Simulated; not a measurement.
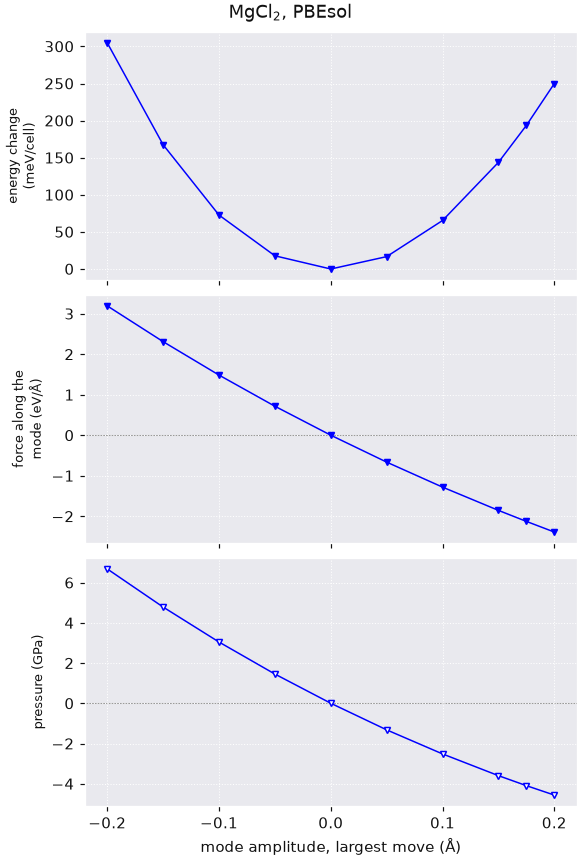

Plotted: energy change, force along the mode and pressure against mode amplitude for MgCl₂, space group P-3m1 (No. 164).

Cell as given: a = 3.620 Å, b = 3.620 Å, c = 6.323 Å, α = 90.00°, β = 90.00°, γ = 120.00°; 3 atoms.

Calculation: a normal mode of the cell frozen into a crystal at growing amplitude, by plane-wave density functional theory with PAW datasets, free energies less that of the undisturbed cell, pressure positive in compression; scalar-relativistic. Level: PBEsol, no spin polarisation.

| setting | value |
| --- | --- |
| wave cutoff | 420 eV |
| k mesh | 9×9×4 |
| occupations | Gaussian |
| smearing width | 0.05 eV |
| k shift | (0, 0, 0) (mesh steps) |
| start | relaxed |

Give the values behind the plot as a table.

```json
{"mode amplitude, largest move (Å)": "-0.200", "energy change (meV/cell)": "304.9", "force along the mode (eV/Å)": "3.20", "pressure (GPa)": "6.7"}
{"mode amplitude, largest move (Å)": "-0.150", "energy change (meV/cell)": "167.5", "force along the mode (eV/Å)": "2.31", "pressure (GPa)": "4.8"}
{"mode amplitude, largest move (Å)": "-0.100", "energy change (meV/cell)": "72.7", "force along the mode (eV/Å)": "1.49", "pressure (GPa)": "3.1"}
{"mode amplitude, largest move (Å)": "-0.050", "energy change (meV/cell)": "17.8", "force along the mode (eV/Å)": "0.72", "pressure (GPa)": "1.5"}
{"mode amplitude, largest move (Å)": "0.000", "energy change (meV/cell)": "0.0", "force along the mode (eV/Å)": "0.00", "pressure (GPa)": "0.0"}
{"mode amplitude, largest move (Å)": "0.050", "energy change (meV/cell)": "16.7", "force along the mode (eV/Å)": "-0.66", "pressure (GPa)": "-1.3"}
{"mode amplitude, largest move (Å)": "0.100", "energy change (meV/cell)": "65.4", "force along the mode (eV/Å)": "-1.28", "pressure (GPa)": "-2.5"}
{"mode amplitude, largest move (Å)": "0.150", "energy change (meV/cell)": "143.8", "force along the mode (eV/Å)": "-1.85", "pressure (GPa)": "-3.6"}
{"mode amplitude, largest move (Å)": "0.175", "energy change (meV/cell)": "193.6", "force along the mode (eV/Å)": "-2.12", "pressure (GPa)": "-4.1"}
{"mode amplitude, largest move (Å)": "0.200", "energy change (meV/cell)": "250.0", "force along the mode (eV/Å)": "-2.39", "pressure (GPa)": "-4.6"}
```

Note: odd k mesh can miss points on the zone edge.

Cost: 10 of the runs behind this (PBEsol single point; inputs of 3 atoms) took 1.6 to 2 s of wall time each (median 1.6 s), on one thread (processor not recorded). The program was a development build.
